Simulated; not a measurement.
# What a change does: band-structure calculation on Li3Pb

System: Li3Pb (slab, 20 atoms in the cell).
Method of run 1: DFT PBEsol, scalar-relativistic, plane waves, PAW, no spin polarisation.

The structure derives from an entry of the Crystallography Open Database. Text and figures count atoms from 1; the logs count them from 0 in places.

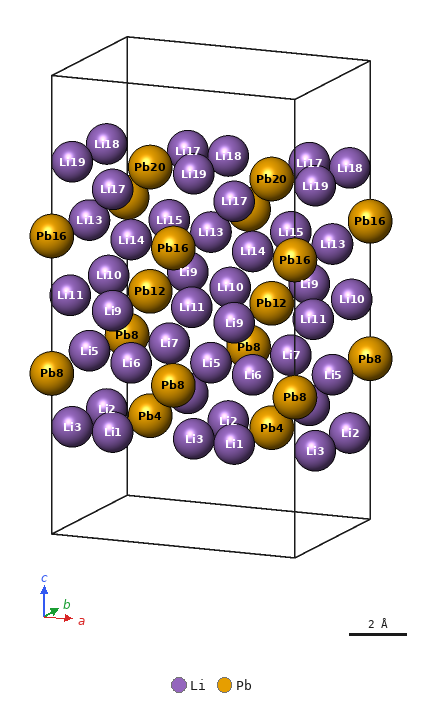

Fig. 1: The structure (spheres-only view of the 2 × 1 repeat of the cell, with the vacuum cut short, seen slightly off an axis; atoms are numbered from 1 in the order of the input).

## Input file, run 1
```yaml
crystal:
  lattice:
    - [4.6781213806, 0.0, 0.0]
    - [0.0, 6.6158627029, 0.0]
    - [0.0, 0.0, 24.3562427612]
  atoms:
    - { symbol: Li, position: [0.5, 0.0, 0.3196925612] }
    - { symbol: Li, position: [0.0, 0.7291899322, 0.3030128826] }
    - { symbol: Li, position: [0.0, 0.2708100678, 0.3030128826] }
    - { symbol: Pb, position: [0.5, 0.5, 0.3152477806] }
    - { symbol: Li, position: [0.0, 0.5, 0.4029194042] }
    - { symbol: Li, position: [0.5, 0.2462135696, 0.4083274084] }
    - { symbol: Li, position: [0.5, 0.7537864304, 0.4083274084] }
    - { symbol: Pb, position: [0.0, 0.0, 0.3978765974] }
    - { symbol: Li, position: [0.5, 0.0, 0.500000006] }
    - { symbol: Li, position: [0.0, 0.7553595341, 0.5000000021] }
    - { symbol: Li, position: [0.0, 0.2446404659, 0.5000000021] }
    - { symbol: Pb, position: [0.5, 0.5, 0.5000000044] }
    - { symbol: Li, position: [0.0, 0.5, 0.5970805943] }
    - { symbol: Li, position: [0.5, 0.2462135613, 0.5916725967] }
    - { symbol: Li, position: [0.5, 0.7537864387, 0.5916725967] }
    - { symbol: Pb, position: [0.0, 0.0, 0.6021234011] }
    - { symbol: Li, position: [0.5, 0.0, 0.6803074371] }
    - { symbol: Li, position: [0.0, 0.7291899329, 0.6969871078] }
    - { symbol: Li, position: [0.0, 0.2708100671, 0.6969871078] }
    - { symbol: Pb, position: [0.5, 0.5, 0.6847522184] }
basis:
  ecutwfc: 420
kpoints:
  mp_grid: { grid: [8, 5, 1] }
  band_path:
    path: [[0.5, 0, 0], [0, 0, 0], [0, 0.5, 0], [0.5, 0.5, 0], [0, 0, 0]]
    npoints: 12
hamiltonian:
  xc: pbesol
scf:
  occupations: { method: gaussian, width: 0.1 }
  n_extra_bands: 46
output:
  forces: true
  eigenvalues: true
  populations: true
  fatbands: true
  write_density: true
  write_potential: true
  elf: true
  volumetric_format: npy
efield:
  axis: 3
  dipole_correction: true
  ramp_width: 0.04
```

Launched with:
```bash
dft run input.yaml --threads 4 --pin off --max-ram 10240MiB --backend cpu --events-out ev --progress --plain --runs-dir out
```

Hardware: 4 threads of Intel Xeon (Sapphire Rapids), 16 GiB of memory available, shared host.

## Output, shortened to warnings, some set-up lines, iterations and results (run 1)
```
WARN: The output density's exchange-correlation potential varies sharply where the density is thin. Do not read a vacuum level from v_tot or v_xc, or from such a field of the output density. On a cell that repeats whose density bears no net charge and no dipole along the vacuum's axis use v_es (v_loc + v_h of the components); under efield.dipole_correction with no amplitude use v_es + v_field, …
Basis set: ecut = 420 eV, 14717 PW (Γ), exchange–correlation on 64×90×360 points (8 copies of the dense FFT grid, shifted against one another)
Symmetry: 4 space group operations
k-points: 15 of 40
Initial density: superposition of atomic densities (neutral atoms: chi_scale 0, normalization atom), corrected by the library's trained network
[...]
SCF iter   1: F=—  HF=-61824.010368 eV  |F-HF|=—  |Δ(HF+E_count)|=         —  Δρ=1.72e-3  dr2=5.60e-2  ethr=1.77e-3  p=-0.000 e·Å  D=-6.02e-9 V/Å  ΔV_dip=0.00 eV  …
SCF iter   2: F=—  HF=-61824.002410 eV  |F-HF|=—  |Δ(HF+E_count)|=   7.96e-3  Δρ=6.79e-4  dr2=1.16e-2  ethr=4.87e-5  p=-0.000 e·Å  D=-1.54e-5 V/Å  ΔV_dip=0.00 eV  …
SCF iter   3: F=—  HF=-61824.000800 eV  |F-HF|=—  |Δ(HF+E_count)|=   1.61e-3  Δρ=1.91e-4  dr2=7.80e-4  ethr=1.01e-5  p=-0.000 e·Å  D=-3.85e-6 V/Å  ΔV_dip=0.00 eV  …
SCF iter   4: F=—  HF=-61824.000848 eV  |F-HF|=—  |Δ(HF+E_count)|=   4.79e-5  Δρ=7.22e-5  dr2=7.95e-5  ethr=6.78e-7  p=-0.000 e·Å  D=-1.37e-6 V/Å  ΔV_dip=0.00 eV  …
SCF iter   5: F=—  HF=-61824.001112 eV  |F-HF|=—  |Δ(HF+E_count)|=   2.64e-4  Δρ=3.27e-5  dr2=1.38e-5  ethr=6.91e-8  p=-0.000 e·Å  D=-4.90e-7 V/Å  ΔV_dip=0.00 eV  …
SCF iter   6: F=—  HF=-61824.001112 eV  |F-HF|=—  |Δ(HF+E_count)|=   3.16e-7  Δρ=8.09e-6  dr2=8.22e-7  ethr=1.20e-8  p=-0.000 e·Å  D=-8.43e-8 V/Å  ΔV_dip=0.00 eV  …
SCF iter   7: F=-61824.001113 eV  HF=-61824.001113 eV  |F-HF|=1.26e-8  |Δ(HF+E_count)|=   2.19e-7  Δρ=2.07e-6  dr2=6.35e-8  ethr=8.70e-11  p=-0.000 e·Å  D=-1.14e-9 V/Å  …
SCF 1 converged in 7 iterations: F = -61824.001113 eV  dr2 = 6.35e-8
NSCF: frozen V_eff on 49 k-points
efield: sawtooth ramp at fractional position 0.9800 (kept from the solve that this one continues, or follows in the run), width 0.0400; the density the first Hamiltonian is built on has a dipole p = -0.000 e·Å; the dipole correction subtracts the counter field D = -1.14e-9 V/Å, which shifts the + …
[...]
```

The input of run 2 differs as follows (lines with − go, lines with + come):
```diff
-  n_extra_bands: 46
+  n_extra_bands: 92
+magnetization:
+  noncollinear: true
+  spin_orbit: true
```

How does run 2 compare with run 1?

Spin–orbit coupling is switched on. The total energies belong to different models, so their difference says nothing on which is more stable or more accurate. The largest force goes from 0.003 to 0.082 eV/Å. The work function goes from 3.78 to 3.72 eV. The SCF takes 9 iterations against 7. On the same kind of shared host run 2 took about 9 times as long.

## Output, shortened to warnings, some set-up lines, iterations and results (run 2)
```
WARN: The output density's exchange-correlation potential varies sharply where the density is thin. Do not read a vacuum level from v_tot or v_xc, or from such a field of the output density. On a cell that repeats whose density bears no net charge and no dipole along the vacuum's axis use v_es (v_loc + v_h of the components); under efield.dipole_correction with no amplitude use v_es + v_field, …
Basis set: ecut = 420 eV, 14717 PW (Γ), exchange–correlation on 64×90×360 points (8 copies of the dense FFT grid, shifted against one another)
Symmetry: 4 space group operations + 4 with time reversal
k-points: 15 of 40
Initial density: superposition of atomic densities (neutral atoms: chi_scale 0, normalization atom)
[...]
SCF iter   1: F=—  HF=-62016.856883 eV  |F-HF|=—  |Δ(HF+E_count)|=         —  Δρ=1.43e-2  dr2=1.78e1  dr2_m=0.00e0 (ungated)  ethr=3.10e-3  |M|=0.00e0 ∫|m|=0.00e0 μB  …
SCF iter   2: F=—  HF=-62013.955828 eV  |F-HF|=—  |Δ(HF+E_count)|=    2.90e0  Δρ=1.06e-2  dr2=4.79e0  dr2_m=0.00e0 (ungated)  ethr=3.10e-3  |M|=0.00e0 ∫|m|=0.00e0 μB  …
SCF iter   3: F=—  HF=-62013.541855 eV  |F-HF|=—  |Δ(HF+E_count)|=   4.14e-1  Δρ=2.05e-3  dr2=3.74e-1  dr2_m=0.00e0 (ungated)  ethr=3.10e-3  |M|=0.00e0 ∫|m|=0.00e0 μB  …
SCF iter   4: F=—  HF=-62013.501103 eV  |F-HF|=—  |Δ(HF+E_count)|=   4.08e-2  Δρ=8.11e-4  dr2=1.41e-2  dr2_m=0.00e0 (ungated)  ethr=3.26e-4  |M|=0.00e0 ∫|m|=0.00e0 μB  …
SCF iter   5: F=—  HF=-62013.499301 eV  |F-HF|=—  |Δ(HF+E_count)|=   1.80e-3  Δρ=2.80e-4  dr2=2.11e-3  dr2_m=0.00e0 (ungated)  ethr=1.23e-5  |M|=0.00e0 ∫|m|=0.00e0 μB  …
SCF iter   6: F=—  HF=-62013.499161 eV  |F-HF|=—  |Δ(HF+E_count)|=   1.40e-4  Δρ=5.97e-5  dr2=6.81e-5  dr2_m=0.00e0 (ungated)  ethr=1.84e-6  |M|=0.00e0 ∫|m|=0.00e0 μB  …
SCF iter   7: F=—  HF=-62013.499322 eV  |F-HF|=—  |Δ(HF+E_count)|=   1.61e-4  Δρ=2.43e-5  dr2=7.78e-6  dr2_m=0.00e0 (ungated)  ethr=5.92e-8  |M|=0.00e0 ∫|m|=0.00e0 μB  …
SCF iter   8: F=—  HF=-62013.499322 eV  |F-HF|=—  |Δ(HF+E_count)|=   4.65e-7  Δρ=6.26e-6  dr2=1.27e-6  dr2_m=0.00e0 (ungated)  ethr=6.77e-9  |M|=0.00e0 ∫|m|=0.00e0 μB  …
SCF iter   9: F=-62013.499322 eV  HF=-62013.499322 eV  |F-HF|=1.33e-8  |Δ(HF+E_count)|=   2.20e-7  Δρ=1.73e-6  dr2=3.46e-8  dr2_m=0.00e0 (ungated)  ethr=8.70e-11  |M|=0.00e0 …
SCF 1 converged in 9 iterations: F = -62013.499322 eV  dr2 = 3.46e-8
NSCF: frozen V_eff on 49 k-points
efield: sawtooth ramp at fractional position 0.9800 (kept from the solve that this one continues, or follows in the run), width 0.0400; the density the first Hamiltonian is built on has a dipole p = 0.000 e·Å; the dipole correction subtracts the counter field D = 2.22e-7 V/Å, which shifts the + …
[...]
```

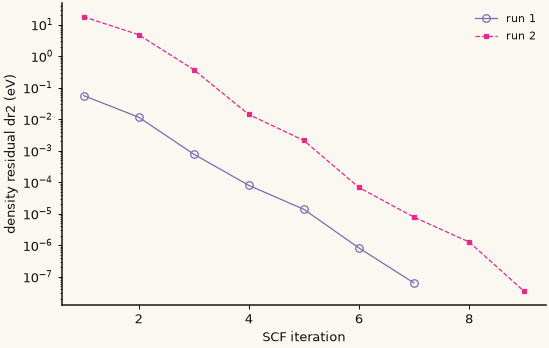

Fig. 2: Convergence of the two runs: density residual dr2 against the SCF iteration. Run 1 takes 7 iterations in all, and run 2 takes 9.

## The two runs side by side

| quantity | run 1 | run 2 |
| --- | --- | --- |
| outcome | converged | converged |
| free energy per atom (eV) | −3091.2001 | −3100.6750 |
| energy per atom, smearing taken to zero (eV) | −3091.1993 | −3100.6741 |
| gap on the mesh (eV) | 0.00 | 0.00 |
| work function (eV) | 3.78 | 3.72 |
| largest force (eV/Å) | 0.003 | 0.082 |
| SCF iterations | 7 | 9 |
| irreducible k-points | 15 | 15 |
| plane waves at Γ | 14717 | 14717 |
| net moment of the cell (μB) | – | 0.00 |
| absolute moment of the cell (μB) | – | 0.00 |
| wall time (shared host) | 1.9 min | 17 min |

For both runs: Warnings: the exchange-correlation potential is rough where the density is thin. For run 1: Spin–orbit coupling is left out, which matters for Pb.
